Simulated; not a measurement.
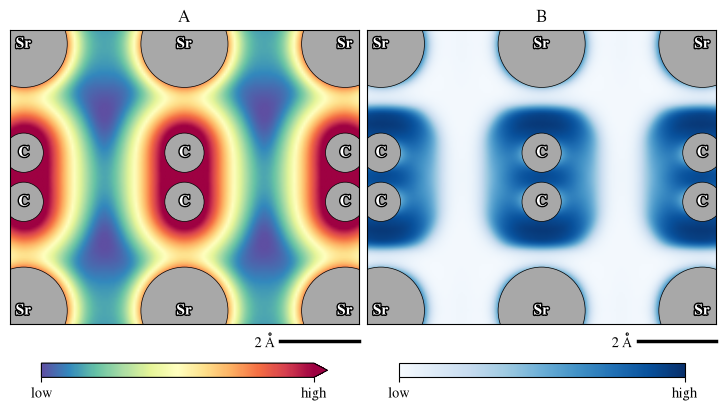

SrC2: 2 fields on the (010) plane of the conventional cell, with unlabelled colour scales. Grey discs cover the atomic cores.

Space group I4/mmm; a structure from a database of computed crystals, not necessarily the ambient phase; started from the database structure prototype, which need not be the ambient phase; computed pressure about −3 GPa in this cell.

The calculation used DFT, LDA, plane waves, PAW.

### The panels show electron localisation function and valence pseudo-density in some order. Assign them.

Panel A: valence pseudo-density. Panel B: electron localisation function. From the grid: C–C (1.25 Å): ρ is about 2.8 e/Å³ halfway; the ELF peaks at about 0.90 between the atoms. Sr–C (2.78 Å): ρ at the midpoint is about 0.19 e/Å³; the ELF peaks at about 0.95 in the valence shell of C, 0.7 Å from its nucleus, and drops to about 0.10 between the two atoms; no shared electron pair shows on this line.

Cost: the LDA single point behind this (3 atoms in its input) took 3.4 s on 2 threads of Arm Neoverse N1, with a peak memory of 0.36 GiB. The host was shared, so the time is rough. The program was a development build.
